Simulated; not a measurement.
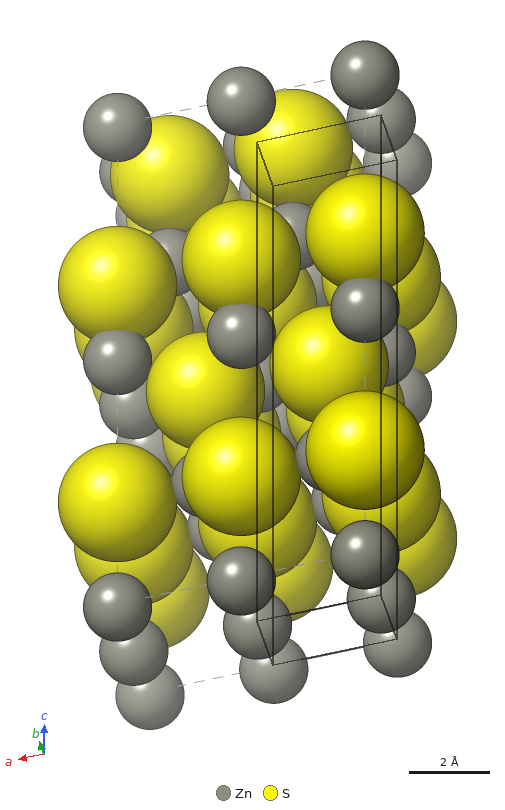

The crystal in a space-filling representation, seen from a general direction. One conventional unit cell is drawn solid; the view covers 2×2×1 cells.

Formula: ZnS. It belongs to space group P3m1 (No. 156) and has a primitive hexagonal lattice. One cell contains 4 Zn, 4 S, 8 atoms in all. Each Zn is bonded to four S in a distorted tetrahedral arrangement at about 2.0 to 2.7 Å. Each S is bonded to four Zn in a distorted tetrahedral arrangement at about 2.0 to 2.7 Å.

Source of the structure: a structure as deposited in the Crystallography Open Database. The cell was then strained or its atoms displaced on purpose. A calculation with the program used it as input.

At this level of theory the run's own cell isn't at rest (force components up to 6.7 eV/Å), so its distances can differ from those at equilibrium, the more so the softer the solid.

The PBE single point behind this (8 atoms in its input) needed 35 s of wall time on 2 threads of Intel Xeon at 2.5 GHz (Skylake/Cascade Lake), with a peak memory of 0.54 GiB. The host was shared with other jobs. The program was a development build.
